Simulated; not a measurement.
Take the following structure.

```
CELL_PARAMETERS angstrom
4.82247 0.00000 0.00000
0.00000 4.82247 0.00000
0.00000 0.00000 6.82000
ATOMIC_POSITIONS crystal
Ba 0.00000 0.00000 0.00000
Te 0.50000 0.50000 0.03299
Ba 0.50000 0.50000 0.50000
Te 0.00000 0.00000 0.53299
```

Question: Describe what this structure looks like.

Answer: The structure is one of BaTe. The lattice is body-centred tetragonal and the space group I4mm (No. 107). The cell has 4 atoms, namely 2 Ba, 2 Te. About every Ba there are six Te in a distorted octahedral arrangement at 3.19 to 3.63 Å. The neighbours of Te are six Ba in a distorted octahedral arrangement at 3.19 to 3.63 Å. The bonds build a three-dimensional framework.

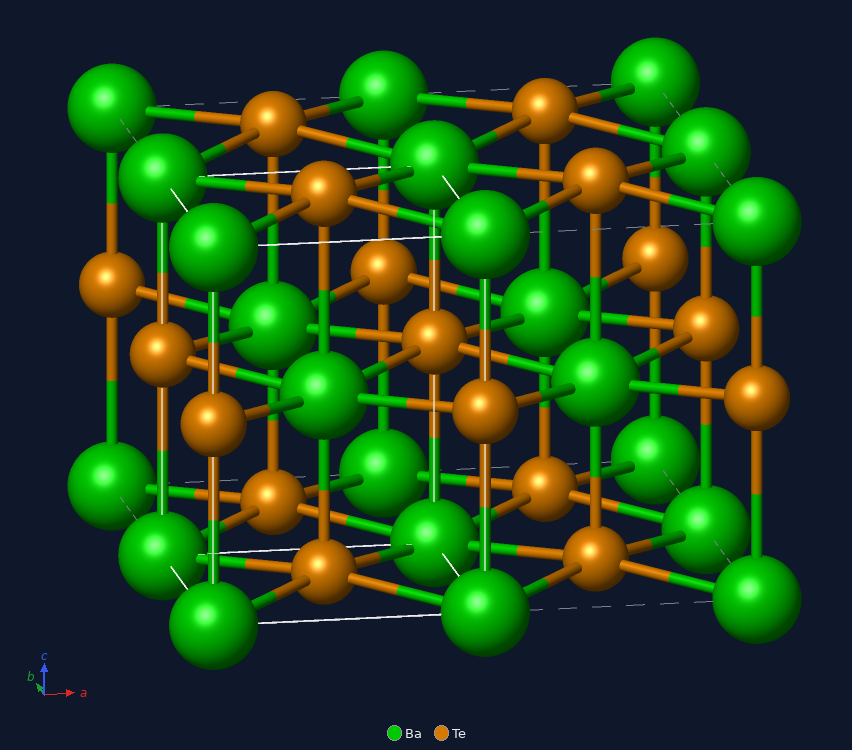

The crystal in a ball-and-stick representation, seen slightly off an axis. The picture spans 2×2×1 cells, one conventional unit cell being drawn with solid lines.

Origin of the cell: a structure as deposited in the Crystallography Open Database. The cell was then strained or its atoms displaced on purpose. The program was used for an electronic-structure calculation on it.

At this level of theory the cell isn't at rest (force components up to 0.7 eV/Å), so its distances can differ from those at equilibrium, the more so the softer the solid.

Cost: the LDA single point behind this (2 atoms in its input) took 5.6 s on one thread (processor not recorded). The command was `dft run input.yaml --threads 1 --pin off --max-ram 1228MiB --backend cpu --events-out ev --progress --plain --runs-dir out`. The program was a development build.
